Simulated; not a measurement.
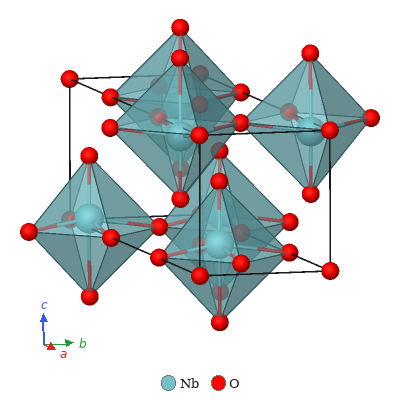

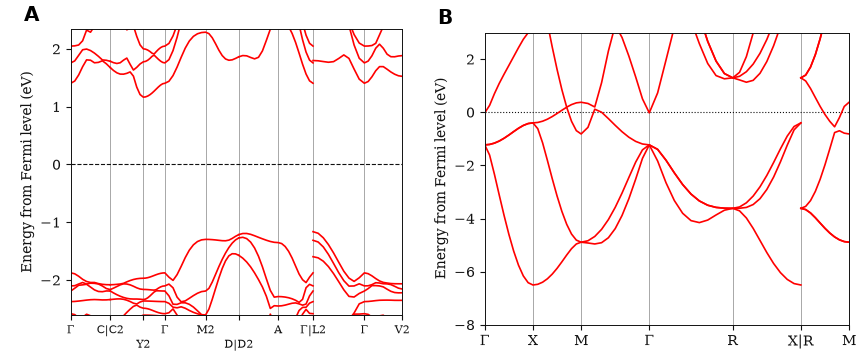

The first picture shows a structure, the second two computed band structures of different materials (energies from the Fermi level, put mid-gap where there is a gap). The structure was calculated with DFT, PBE, plane waves, PAW, no spin polarisation.

### Which plot belongs to the structure shown?

A. The structure is Nb2O5, space group C2/m, 7 atoms in the cell, and the calculation gives a gap of 2.3 eV. The other plot: B is MgSe, space group Pm-3m, 2 atoms in the cell, CsCl type (PBE, metal).

Timing: of two timed runs behind this (PBE band structure), the shorter needed 1.2 s of wall time and the longer 9.3 s, on 2 to 4 threads of Arm Neoverse V1. Shared hosts; development build.
